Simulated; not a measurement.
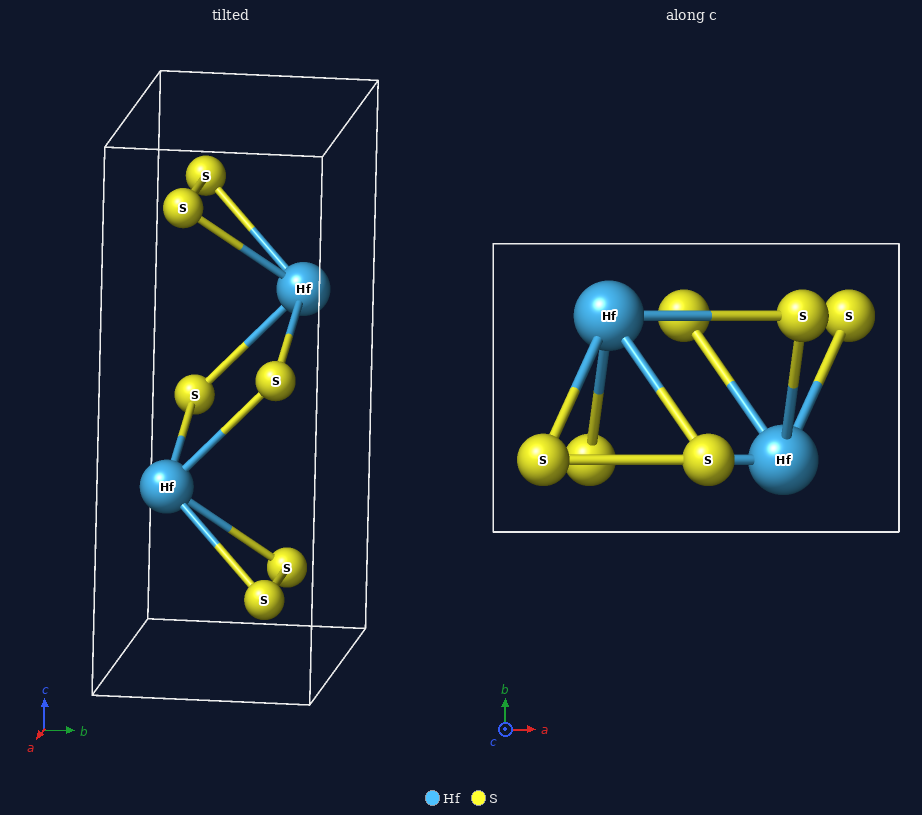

The crystal in a ball-and-stick representation, seen slightly off an axis and along the c axis. The conventional unit cell is drawn as a box.

HfS3, space group P2_1/m (No. 11), a = 5.104 Å, b = 3.597 Å, c = 8.985 Å, α = 90.00°, β = 97.43°, γ = 90.00°. The model was built from a structure listed in the Materials Project. Earlier steps of the study may have refined or changed the cell and positions. It went into a calculation with the program.

This one geometry was computed with an electronic-structure code (DFT, plane waves, PAW) at five levels of theory: PBE with spin-orbit coupling, PBE, r2SCAN, HSE06 and PBE0.

### Which level gives the highest pressure at this volume, and what does that say about its equilibrium volume?

Highest: PBE with spin-orbit coupling (2.2 GPa) and PBE (2.3 GPa), which points to the largest equilibrium volume. Lowest, with the smallest volume: r2SCAN (1.0 GPa), HSE06 (0.7 GPa) and PBE0 (0.6 GPa). Levels within 0.5 GPa of each other can't be told apart.

### How does the band gap change with the level of theory?

PBE with spin-orbit coupling: a gap of 1.08 eV, indirect; PBE: a gap of 1.09 eV, indirect; r2SCAN: a gap of 1.45 eV, indirect; HSE06: a gap of 1.98 eV, indirect; PBE0: a gap of 2.70 eV, indirect.

### Collect the results in a table.

| level | cutoff (eV) | k-mesh of the run's cell | gap (eV) | pressure (GPa) |
| --- | --- | --- | --- | --- |
| PBE with spin-orbit coupling | 420 | 6×8×4 | 1.08 | 2.2 |
| PBE | 420 | 6×8×4 | 1.09 | 2.3 |
| r2SCAN | 500 | 6×8×4 | 1.45 | 1.0 |
| HSE06 | 420 | 4×4×2 | 1.98 | 0.7 |
| PBE0 | 420 | 4×4×2 | 2.70 | 0.6 |

Gaps are taken on the k-mesh or band path of each run.

Timing: 5 timed runs behind this (inputs of 8 atoms) took 19 s to 2.6 min of wall time each (median 2 min), on 4 threads of Arm Neoverse V1. Among them: PBE band structure, 19 s; r2SCAN single point, 26 s; HSE06 single point, 2.4 min; PBE0 single point, 2.6 min. Launch command: `dft run input.yaml --threads 4 --pin off --max-ram 5529MiB --backend cpu --events-out ev --progress --plain --runs-dir out`. Each time covers all that its run computed. The hosts were shared, and the program was a development build.
